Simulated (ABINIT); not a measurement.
# FeAu: geometry relaxation (part 3 of 3)

Continued. System: FeAu (R-3m, 2 atoms in the cell). Method: Kohn-Sham DFT of a periodic cell, PBE, unnamed-code PAW PBE default generated set, frozen core, spin-polarised (ABINIT 10.8.3); cutoff 419.06 eV, 8×8×8 k-mesh, fermi-dirac of 0.05 eV, collinear spins. The structure derives from a Materials Project entry.

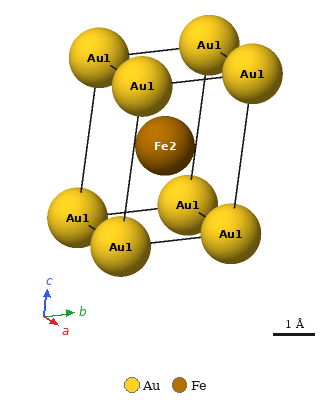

*The geometry at step 2 of the log (spheres-only view of the reduced cell, seen slightly off an axis; atoms are numbered from 1 in the order of the input).*

Output, continued
```
     iter   Etot(hartree)      deltaE(h)  residm     nres2   difmagsph maxmagsph
 ETOT  1  -262.13149686161    -2.621E+02 7.347E-01 2.519E+00 2.859E+00 2.859E+00
 ETOT  2  -262.13590689436    -4.410E-03 1.048E-02 1.348E+01 1.806E-01 3.039E+00
 ETOT  3  -262.13010381867     5.803E-03 6.244E-03 5.272E-02 1.359E-01 2.904E+00
 ETOT  4  -262.13025153978    -1.477E-04 4.653E-04 8.071E-02 2.408E-02 2.928E+00
 ETOT  5  -262.13023717283     1.437E-05 1.691E-04 5.255E-03 3.486E-03 2.924E+00
 ETOT  6  -262.13023689604     2.768E-07 6.498E-05 4.594E-03 1.188E-03 2.923E+00
 ETOT  7  -262.13023530121     1.595E-06 9.488E-06 2.701E-05 1.619E-03 2.921E+00
 ETOT  8  -262.13023541988    -1.187E-07 7.701E-06 4.547E-05 1.935E-04 2.921E+00
 ETOT  9  -262.13023541748     2.402E-09 5.240E-06 2.562E-06 1.497E-04 2.921E+00
 ETOT 10  -262.13023542237    -4.885E-09 4.812E-06 4.431E-07 1.194E-04 2.921E+00
 ETOT 11  -262.13023542495    -2.586E-09 3.742E-06 2.738E-07 6.401E-05 2.922E+00
 ETOT 12  -262.13023542544    -4.858E-10 2.871E-06 4.465E-08 2.068E-05 2.922E+00
 ETOT 13  -262.13023542554    -9.817E-11 3.091E-06 2.010E-08 1.318E-05 2.922E+00
 ETOT 14  -262.13023542554    -6.651E-12 2.563E-06 1.177E-09 5.969E-07 2.922E+00
 ETOT 15  -262.13023542554     5.684E-14 2.643E-06 8.930E-11 1.330E-06 2.922E+00

 At SCF step   15       nres2   =  8.93E-11 < tolvrs=  1.00E-10 =>converged.

 Cartesian components of stress tensor (hartree/bohr^3)
  sigma(1 1)= -1.25389891E-07  sigma(3 2)=  0.00000000E+00
  sigma(2 2)= -1.25408935E-07  sigma(3 1)=  0.00000000E+00
  sigma(3 3)= -3.24682847E-07  sigma(2 1)=  0.00000000E+00

--- !ResultsGS
iteration_state: {dtset: 1, itime: 3, icycle: 1, }
comment   : Summary of ground state results
lattice_vectors:
- [  2.6620512,   1.5369360,   8.4260823, ]
- [ -2.6620512,   1.5369360,   8.4260823, ]
- [  0.0000000,  -3.0738720,   8.4260823, ]
lattice_lengths: [   8.96926,    8.96926,    8.96926, ]
lattice_angles: [ 34.531,  34.531,  34.531, ] # degrees, (23, 13, 12)
lattice_volume:   2.0684696E+02
convergence: {deltae:  5.684E-14, res2:  8.930E-11, residm:  2.643E-06, diffor: null, }
etotal    :  -2.62130235E+02
entropy   :   0.00000000E+00
fermie    :   3.19874344E-01
cartesian_stress_tensor: # hartree/bohr^3
- [ -1.25389891E-07,   0.00000000E+00,   0.00000000E+00, ]
- [  0.00000000E+00,  -1.25408935E-07,   0.00000000E+00, ]
- [  0.00000000E+00,   0.00000000E+00,  -3.24682847E-07, ]
pressure_GPa:   5.6438E-03
xred      :
- [  0.0000E+00,   0.0000E+00,   0.0000E+00, Au]
- [  5.0000E-01,   5.0000E-01,   5.0000E-01, Fe]
cartesian_forces: # hartree/bohr
- [ -0.00000000E+00,  -0.00000000E+00,  -0.00000000E+00, ]
- [ -0.00000000E+00,  -0.00000000E+00,  -0.00000000E+00, ]
force_length_stats: {min:   0.00000000E+00, max:   0.00000000E+00, mean:   0.00000000E+00, }
...

 Integrated electronic and magnetization densities in atomic spheres:
 ------------------------------------------------------------------------------------------------------------
 Radius=ratsph(iatom), smearing ratsm=  0.0000. Diff(up-dn)=approximate z local magnetic moment.
    Atom    Radius    up_density   dn_density  Total(up+dn)  Diff(up-dn)
    1 Au   2.63806     9.021645     8.986239     18.007884     0.035407
    2 Fe   2.63806     9.174172     6.252659     15.426831     2.921512
 ------------------------------------------------------------------------------------------------------------
  Sum:                18.195817    15.238898     33.434715     2.956919
 Total magnetization (from the atomic spheres):                2.956919
 Total magnetization (exact up - dn):                          2.893513

---OUTPUT-----------------------------------------------------------------------

 Cartesian coordinates (xcart) [bohr]
  0.00000000000000E+00  0.00000000000000E+00  0.00000000000000E+00
  0.00000000000000E+00 -6.66133814775094E-16  1.26391233751995E+01
 Reduced coordinates (xred)
  0.00000000000000E+00  0.00000000000000E+00  0.00000000000000E+00
  5.00000000000000E-01  5.00000000000000E-01  5.00000000000000E-01
 Cartesian forces (fcart) [Ha/bohr]; max,rms= 0.00000E+00 0.00000E+00 (free atoms)
 -0.00000000000000E+00 -0.00000000000000E+00 -0.00000000000000E+00
 -0.00000000000000E+00 -0.00000000000000E+00 -0.00000000000000E+00
 Gradient of E wrt nuclear positions in reduced coordinates (gred)
  0.00000000000000E+00  0.00000000000000E+00 -0.00000000000000E+00
  0.00000000000000E+00  0.00000000000000E+00 -0.00000000000000E+00
 Scale of Primitive Cell (acell) [bohr]
  8.96925588904672E+00  8.96925588904672E+00  8.96925588917000E+00
 Real space primitive translations (rprimd) [bohr]
  2.66205124619004E+00  1.53693600382419E+00  8.42608225013300E+00
 -2.66205124619004E+00  1.53693600382419E+00  8.42608225013300E+00
  0.00000000000000E+00 -3.07387200764839E+00  8.42608225013300E+00
 Unitary Cell Volume (ucvol) [Bohr^3]=  2.06846959061866E+02
 Angles (23,13,12)= [degrees]
  3.45306896003613E+01  3.45306896003613E+01  3.45306895964385E+01
 Lengths [Bohr]
  8.96925588904673E+00  8.96925588904673E+00  8.96925588917000E+00
 Stress tensor in cartesian coordinates (strten) [Ha/bohr^3]
 -1.25389891345029E-07  0.00000000000000E+00  0.00000000000000E+00
  0.00000000000000E+00 -1.25408934951998E-07  0.00000000000000E+00
  0.00000000000000E+00  0.00000000000000E+00 -3.24682846775115E-07
 Total energy (etotal) [Ha]= -2.62130235425544E+02

 Difference of energy with previous step (new-old):
           Absolute (Ha)=-7.26035E-06
           Relative     =-2.76975E-08

--- Iteration: ( 4/50) Internal Cycle: (1/1)
--------------------------------------------------------------------------------

---SELF-CONSISTENT-FIELD CONVERGENCE--------------------------------------------

--- !BeginCycle
iteration_state: {dtset: 1, itime: 4, icycle: 1, }
solver: {iscf: 17, nstep: 80, nline: 4, wfoptalg: 10, }
tolerances: {tolvrs: 1.00E-10, }
...

     iter   Etot(hartree)      deltaE(h)  residm     nres2   difmagsph maxmagsph
 ETOT  1  -262.13023556550    -2.621E+02 2.041E-06 2.756E-04 2.922E+00 2.922E+00
 ETOT  2  -262.13023603995    -4.744E-07 6.176E-07 1.515E-03 2.208E-03 2.920E+00
 ETOT  3  -262.13023541283     6.271E-07 2.699E-06 6.847E-06 1.847E-03 2.922E+00
 ETOT  4  -262.13023542714    -1.431E-08 9.208E-07 5.973E-06 2.259E-04 2.922E+00
 ETOT  5  -262.13023542661     5.293E-10 1.546E-06 3.156E-07 2.628E-05 2.922E+00
 ETOT  6  -262.13023542646     1.506E-10 1.111E-06 2.107E-07 8.202E-06 2.922E+00
 ETOT  7  -262.13023542639     6.838E-11 1.456E-06 4.006E-09 1.574E-05 2.922E+00
 ETOT  8  -262.13023542639    -4.832E-12 8.169E-07 4.473E-10 1.340E-06 2.922E+00
 ETOT  9  -262.13023542639    -7.958E-13 1.398E-06 7.099E-11 8.513E-07 2.922E+00

 At SCF step    9       nres2   =  7.10E-11 < tolvrs=  1.00E-10 =>converged.

 Cartesian components of stress tensor (hartree/bohr^3)
  sigma(1 1)=  7.59345564E-08  sigma(3 2)=  0.00000000E+00
  sigma(2 2)=  7.59155143E-08  sigma(3 1)=  0.00000000E+00
  sigma(3 3)= -8.11507203E-08  sigma(2 1)=  0.00000000E+00

--- !ResultsGS
iteration_state: {dtset: 1, itime: 4, icycle: 1, }
comment   : Summary of ground state results
lattice_vectors:
- [  2.6620816,   1.5369535,   8.4262340, ]
- [ -2.6620816,   1.5369535,   8.4262340, ]
- [  0.0000000,  -3.0739071,   8.4262340, ]
lattice_lengths: [   8.96941,    8.96941,    8.96941, ]
lattice_angles: [ 34.530,  34.530,  34.530, ] # degrees, (23, 13, 12)
lattice_volume:   2.0685540E+02
convergence: {deltae: -7.958E-13, res2:  7.099E-11, residm:  1.398E-06, diffor: null, }
etotal    :  -2.62130235E+02
entropy   :   0.00000000E+00
fermie    :   3.19853944E-01
cartesian_stress_tensor: # hartree/bohr^3
- [  7.59345564E-08,   0.00000000E+00,   0.00000000E+00, ]
- [  0.00000000E+00,   7.59155143E-08,   0.00000000E+00, ]
- [  0.00000000E+00,   0.00000000E+00,  -8.11507203E-08, ]
pressure_GPa:  -6.9335E-04
xred      :
- [  0.0000E+00,   0.0000E+00,   0.0000E+00, Au]
- [  5.0000E-01,   5.0000E-01,   5.0000E-01, Fe]
cartesian_forces: # hartree/bohr
- [ -0.00000000E+00,  -0.00000000E+00,  -0.00000000E+00, ]
- [ -0.00000000E+00,  -0.00000000E+00,  -0.00000000E+00, ]
force_length_stats: {min:   0.00000000E+00, max:   0.00000000E+00, mean:   0.00000000E+00, }
...

 Integrated electronic and magnetization densities in atomic spheres:
 ------------------------------------------------------------------------------------------------------------
 Radius=ratsph(iatom), smearing ratsm=  0.0000. Diff(up-dn)=approximate z local magnetic moment.
    Atom    Radius    up_density   dn_density  Total(up+dn)  Diff(up-dn)
    1 Au   2.63806     9.021671     8.986265     18.007936     0.035406
    2 Fe   2.63806     9.174207     6.252618     15.426825     2.921589
 ------------------------------------------------------------------------------------------------------------
  Sum:                18.195878    15.238883     33.434761     2.956995
 Total magnetization (from the atomic spheres):                2.956995
 Total magnetization (exact up - dn):                          2.893588

---OUTPUT-----------------------------------------------------------------------

 Cartesian coordinates (xcart) [bohr]
  0.00000000000000E+00  0.00000000000000E+00  0.00000000000000E+00
  0.00000000000000E+00  0.00000000000000E+00  1.26393510530468E+01
 Reduced coordinates (xred)
  0.00000000000000E+00  0.00000000000000E+00  0.00000000000000E+00
  5.00000000000000E-01  5.00000000000000E-01  5.00000000000000E-01
 Cartesian forces (fcart) [Ha/bohr]; max,rms= 0.00000E+00 0.00000E+00 (free atoms)
 -0.00000000000000E+00 -0.00000000000000E+00 -0.00000000000000E+00
 -0.00000000000000E+00 -0.00000000000000E+00 -0.00000000000000E+00
 Gradient of E wrt nuclear positions in reduced coordinates (gred)
  0.00000000000000E+00  0.00000000000000E+00 -0.00000000000000E+00
  0.00000000000000E+00  0.00000000000000E+00 -0.00000000000000E+00
 Scale of Primitive Cell (acell) [bohr]
  8.96941049254053E+00  8.96941049254053E+00  8.96941049266380E+00
 Real space primitive translations (rprimd) [bohr]
  2.66208159588831E+00  1.53695352623066E+00  8.42623403536456E+00
 -2.66208159588831E+00  1.53695352623066E+00  8.42623403536456E+00
  0.00000000000000E+00 -3.07390705246133E+00  8.42623403536456E+00
 Unitary Cell Volume (ucvol) [Bohr^3]=  2.06855401730763E+02
 Angles (23,13,12)= [degrees]
  3.45304817468874E+01  3.45304817468874E+01  3.45304817429646E+01
 Lengths [Bohr]
  8.96941049254053E+00  8.96941049254053E+00  8.96941049266380E+00
 Stress tensor in cartesian coordinates (strten) [Ha/bohr^3]
  7.59345564274594E-08  0.00000000000000E+00  0.00000000000000E+00
  0.00000000000000E+00  7.59155142568413E-08  0.00000000000000E+00
  0.00000000000000E+00  0.00000000000000E+00 -8.11507203171691E-08
 Total energy (etotal) [Ha]= -2.62130235426394E+02

 Difference of energy with previous step (new-old):
           Absolute (Ha)=-8.50093E-10
           Relative     =-3.24302E-12

 At Broyd/MD step   4, gradients are converged :
  max grad (force/stress) = 8.1151E-06 < tolmxf= 2.0000E-05 ha/bohr (free atoms)

================================================================================

 ----iterations are completed or convergence reached----

 Mean square residual over all n,k,spin=   96.944E-11; max=  13.978E-07
 reduced coordinates (array xred) for    2 atoms
       0.000000000000      0.000000000000      0.000000000000
       0.500000000000      0.500000000000      0.500000000000
 rms dE/dt=  0.0000E+00; max dE/dt=  0.0000E+00; dE/dt below (all hartree)
    1       0.000000000000      0.000000000000      0.000000000000
    2       0.000000000000      0.000000000000      0.000000000000

 cartesian coordinates (angstrom) at end:
    1      0.00000000000000     0.00000000000000     0.00000000000000
    2      0.00000000000000     0.00000000000000     6.68845653333769

 cartesian forces (hartree/bohr) at end:
    1     -0.00000000000000    -0.00000000000000    -0.00000000000000
    2     -0.00000000000000    -0.00000000000000    -0.00000000000000
 frms,max,avg= 0.0000000E+00 0.0000000E+00   0.000E+00  0.000E+00  0.000E+00 h/b

 cartesian forces (eV/Angstrom) at end:
    1     -0.00000000000000    -0.00000000000000    -0.00000000000000
    2     -0.00000000000000    -0.00000000000000    -0.00000000000000
 frms,max,avg= 0.0000000E+00 0.0000000E+00   0.000E+00  0.000E+00  0.000E+00 e/A
 length scales=  8.969410492541  8.969410492541  8.969410492664 bohr
              =  4.746407624667  4.746407624667  4.746407624732 angstroms
 Fermi (or HOMO) energy (hartree) =   0.31985   Average Vxc (hartree)=  -0.45957
 Magnetization (Bohr magneton)=  2.89358536E+00
 Total spin up =  1.89467927E+01   Total spin down =  1.60532073E+01
 Eigenvalues (hartree) for nkpt=  65  k points, SPIN UP:
 kpt#   1, nband= 23, wtk=  0.00195, kpt=  0.0000  0.0000  0.0000 (reduced coord)
  -3.57440   -2.94059   -1.79187   -1.78499   -1.78499   -1.69795   -1.68819   -1.68819
  -0.03222    0.07151    0.13671    0.13671    0.18134    0.18134    0.20171    0.23605
   0.23605    0.26154    0.26154    0.29227    0.47362    0.86088    0.94163
      occupation numbers for kpt#   1
   1.00000    1.00000    1.00000    1.00000    1.00000    1.00000    1.00000    1.00000
   1.00000    1.00000    1.00000    1.00000    1.00000    1.00000    1.00000    1.00000
   1.00000    1.00000    1.00000    1.00000    0.00000    0.00000    0.00000
 prteigrs : prtvol=0 or 1, do not print more k-points.

 Eigenvalues (hartree) for nkpt=  65  k points, SPIN DOWN:
 kpt#   1, nband= 23, wtk=  0.00195, kpt=  0.0000  0.0000  0.0000 (reduced coord)
  -3.57244   -2.81862   -1.78852   -1.78302   -1.78302   -1.57600   -1.57005   -1.57005
  -0.03051    0.07577    0.13998    0.13998    0.19368    0.19368    0.27277    0.29551
   0.33140    0.33140    0.36638    0.36638    0.51044    0.85794    0.93060
      occupation numbers for kpt#   1
   1.00000    1.00000    1.00000    1.00000    1.00000    1.00000    1.00000    1.00000
   1.00000    1.00000    1.00000    1.00000    1.00000    1.00000    1.00000    1.00000
   0.00186    0.00186    0.00000    0.00000    0.00000    0.00000    0.00000
 prteigrs : prtvol=0 or 1, do not print more k-points.

--- !EnergyTerms
iteration_state     : {dtset: 1, itime: 4, icycle: 1, }
comment             : Components of total free energy in Hartree
kinetic             :  3.48810453845573E+01
hartree             :  6.18837578233597E+01
xc                  : -1.26486662205272E+01
Ewald energy        : -1.88973705018928E+02
psp_core            :  1.26230782228305E+01
local_psp           : -1.59555641865902E+02
PAW spherical_terms : -1.03394255912267E+01
internal            : -2.62129557265836E+02
'-kT*entropy'       : -6.78831786374825E-04
total_energy        : -2.62130236097623E+02
total_energy_eV     : -7.13292710120260E+03
...

--- !EnergyTermsDC
iteration_state     : {dtset: 1, itime: 4, icycle: 1, }
comment             : '"Double-counting" decomposition of free energy'
band_energy         : -2.99758221770032E+01
Ewald energy        : -1.88973705018928E+02
psp_core            :  1.26230782228305E+01
xc_dc               : -5.89229799407677E+01
PAW spherical_terms :  3.11987231926065E+00
internal            : -2.62129556594608E+02
'-kT*entropy'       : -6.78831786374825E-04
total_energy_dc     : -2.62130235426394E+02
total_energy_dc_eV  : -7.13292708293754E+03
...

--- !EnergyTermsWithPAWCore
iteration_state     : {dtset: 1, itime: 4, icycle: 1, }
comment             : 'Components of total free energy, including PAW core contributions'
Total energy        : -1.81843500327100E+04
Total energy DC     : -1.81843500320388E+04
Total energy (eV)   : -4.94821372372190E+05
Total energy DC (eV): -4.94821372353925E+05
...

 Cartesian components of stress tensor (hartree/bohr^3)
  sigma(1 1)=  7.59345564E-08  sigma(3 2)=  0.00000000E+00
  sigma(2 2)=  7.59155143E-08  sigma(3 1)=  0.00000000E+00
  sigma(3 3)= -8.11507203E-08  sigma(2 1)=  0.00000000E+00

-Cartesian components of stress tensor (GPa)         [Pressure= -6.9335E-04 GPa]
- sigma(1 1)=  2.23407178E-03  sigma(3 2)=  0.00000000E+00
- sigma(2 2)=  2.23351154E-03  sigma(3 1)=  0.00000000E+00
- sigma(3 3)= -2.38753662E-03  sigma(2 1)=  0.00000000E+00

== END DATASET(S) ==============================================================
================================================================================

 -outvars: echo values of variables after computation  --------
            acell      8.9694104925E+00  8.9694104925E+00  8.9694104927E+00 Bohr
           etotal     -2.6213023543E+02
            fcart     -0.0000000000E+00 -0.0000000000E+00 -0.0000000000E+00
                      -0.0000000000E+00 -0.0000000000E+00 -0.0000000000E+00
            rprim      2.9679560302E-01  1.7135502133E-01  9.3944123110E-01
                      -2.9679560302E-01  1.7135502133E-01  9.3944123110E-01
                       0.0000000000E+00 -3.4271004265E-01  9.3944123109E-01
           strten      7.5934556427E-08  7.5915514257E-08 -8.1150720317E-08
                       0.0000000000E+00  0.0000000000E+00  0.0000000000E+00
           xangst      0.0000000000E+00  0.0000000000E+00  0.0000000000E+00
                       0.0000000000E+00  0.0000000000E+00  6.6884565333E+00
             xred      0.0000000000E+00  0.0000000000E+00  0.0000000000E+00
                       5.0000000000E-01  5.0000000000E-01  5.0000000000E-01
 Calculation completed.
```

Trajectory as extended XYZ (Å, eV, eV/Å), 4 frames, from step=0 to step=3
```
2
Lattice="1.4117 0.8151 4.4695 -1.4117 0.8151 4.4695 0.0000 -1.6301 4.4695" Properties=species:S:1:pos:R:3:forces:R:3 step=0 energy=-7132.92649
Au    0.0000    0.0000    0.0000    0.0000   0.0000   0.0000
Fe    0.0000    0.0000    6.7042    0.0000   0.0000   0.0000
2
Lattice="1.4105 0.8143 4.4650 -1.4105 0.8143 4.4650 0.0000 -1.6287 4.4650" Properties=species:S:1:pos:R:3:forces:R:3 step=1 energy=-7132.92688
Au    0.0000    0.0000    0.0000    0.0000   0.0000   0.0000
Fe    0.0000    0.0000    6.6975    0.0000   0.0000   0.0000
2
Lattice="1.4087 0.8133 4.4589 -1.4087 0.8133 4.4589 0.0000 -1.6266 4.4589" Properties=species:S:1:pos:R:3:forces:R:3 step=2 energy=-7132.92708
Au    0.0000    0.0000    0.0000    0.0000   0.0000   0.0000
Fe    0.0000    0.0000    6.6883    0.0000   0.0000   0.0000
2
Lattice="1.4087 0.8133 4.4590 -1.4087 0.8133 4.4590 0.0000 -1.6266 4.4590" Properties=species:S:1:pos:R:3:forces:R:3 step=3 energy=-7132.92708
Au    0.0000    0.0000    0.0000    0.0000   0.0000   0.0000
Fe    0.0000    0.0000    6.6885    0.0000   0.0000   0.0000
```

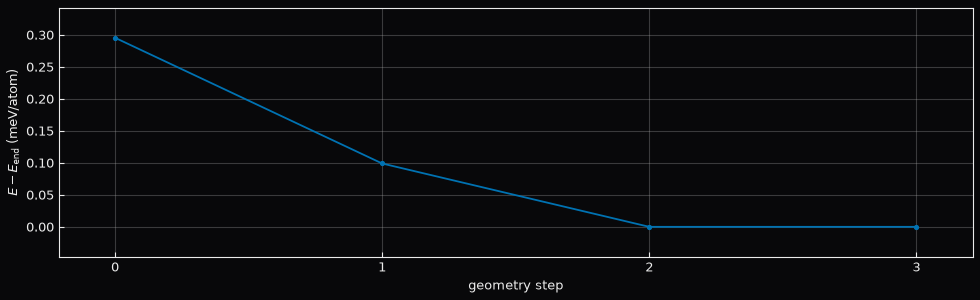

*Progress of the relaxation, step by step (steps are counted from 0).*

No atom moves by more than 0.005 Å relative to the cell. After 3 geometry steps the energy has fallen by 0.3 meV per atom. All forces vanish by symmetry, so only the cell relaxes.

This output came from the following input.

The input
```
# Pseudopotentials
pp_dirpath "./"
pseudos "Au.GGA_PBE-dft.xml, Fe.GGA_PBE-dft.xml"

# Structure
acell 8.9902891294 8.9902891294 8.9902891294
rprim
     0.2967442714     0.1713253850     0.9394628518
    -0.2967442714     0.1713253850     0.9394628518
     0.0000000000    -0.3426507700     0.9394628518
ntypat 2
znucl 79 26
natom 2
typat 1 2
chkprim 0
chksymtnons 0
tolsym 1.0e-6
xred
            0.0            0.0            0.0
            1/2            1/2            1/2

# Plane-wave basis
ecut 15.4
pawecutdg 30.8
pawxcdev 0
pawovlp -1
ecutsm 0.5

# k points
kptopt 1
ngkpt 8 8 8
nshiftk 1
shiftk 0.0 0.0 0.0

# Exchange and correlation
ixc 11

# Bands and occupations
nband 23
occopt 3
tsmear 0.05 eV

# Spin
nsppol 2
spinat
     0.0000000000     0.0000000000     0.0000000000
     0.0000000000     0.0000000000     3.0000000000

# SCF cycle
nstep 80
tolvrs 1.0e-10

# Output
iomode 3
prteig 0
prtebands 0
prtwf 0
prtden 0

# Relaxation
ionmov 2
optcell 2
ntime 50
tolmxf 2.0e-5
dilatmx 1.08
```

Run as:
```bash
abinit run.abi > log 2>&1
```

Results in brief

| quantity | value |
| --- | --- |
| outcome | converged |
| space group (tolerance 0.01 Å) | R-3m (166) |
| electrons treated | 35 |
| free energy | −7132.9271 eV |
| Fermi energy | 8.704 eV |
| gap on the k-point mesh | none (metallic) |
| net moment of the cell | 2.89 μB |
| pressure | 0.00 GPa |
| final volume | 30.65 Å³ |
| largest force (length of the vector) at the end | under 0.001 eV/Å |
| final cell | a = 4.746 Å, b = 4.746 Å, c = 4.746 Å, α = 34.53°, β = 34.53°, γ = 34.53° |
| hardware | 1 thread of AMD EPYC (Zen 5), 16 GiB of memory available, shared host |
| wall time | 7.2 min |
| peak memory | 0.43 GiB |

Spin–orbit coupling is left out, which matters for Au.
